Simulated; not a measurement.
This input was run:

```
crystal:
  lattice:
    - [2.839427007, 0.0, 0.0]
    - [-1.4197135035, 2.4590159203, 0.0]
    - [0.0, 0.0, 24.273529772]
  atoms:
    - { symbol: Al, position: [0.6666666667, 0.3333333333, 0.3089785487] }
    - { symbol: Al, position: [0.3333333333, 0.6666666667, 0.4044892743] }
    - { symbol: Al, position: [0.0, 0.0, 0.5] }
    - { symbol: Al, position: [0.6666666667, 0.3333333333, 0.5955107257] }
    - { symbol: Al, position: [0.3333333333, 0.6666666667, 0.6910214513] }
basis:
  ecutwfc: 420
kpoints:
  mp_grid: { grid: [12, 12, 1] }
hamiltonian:
  xc: pbesol
scf:
  occupations: { method: gaussian, width: 0.5 }
output:
  forces: true
  stress: true
  eigenvalues: true
efield:
  axis: 3
  dipole_correction: true
  ramp_width: 0.04
```

Launched with:
```bash
dft run input.yaml --threads 1 --pin off --max-ram 3072MiB --backend cpu --events-out ev --progress --plain --runs-dir out
```

What does the potential across the slab give for the work function?

The work function is 4.17 eV, the same on both faces. The two vacuum levels agree, so the slab has no net dipole along its normal. The outermost atoms are 9.3 Å apart, which leaves 15.0 Å of vacuum in a cell 24.3 Å high.

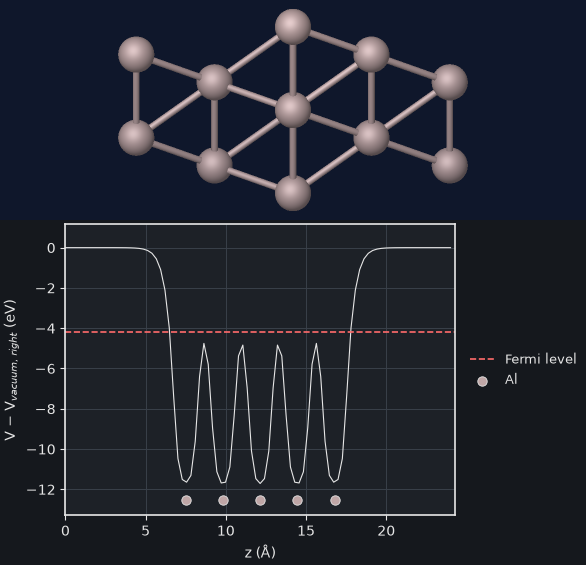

Plane-averaged electrostatic potential energy of an electron across the slab; circles at the bottom mark the heights of the atoms. The structure is drawn too.

The PBEsol single point behind this (5 atoms in its input) needed 4.8 s of wall time on one thread (processor not recorded). The program was a development build.
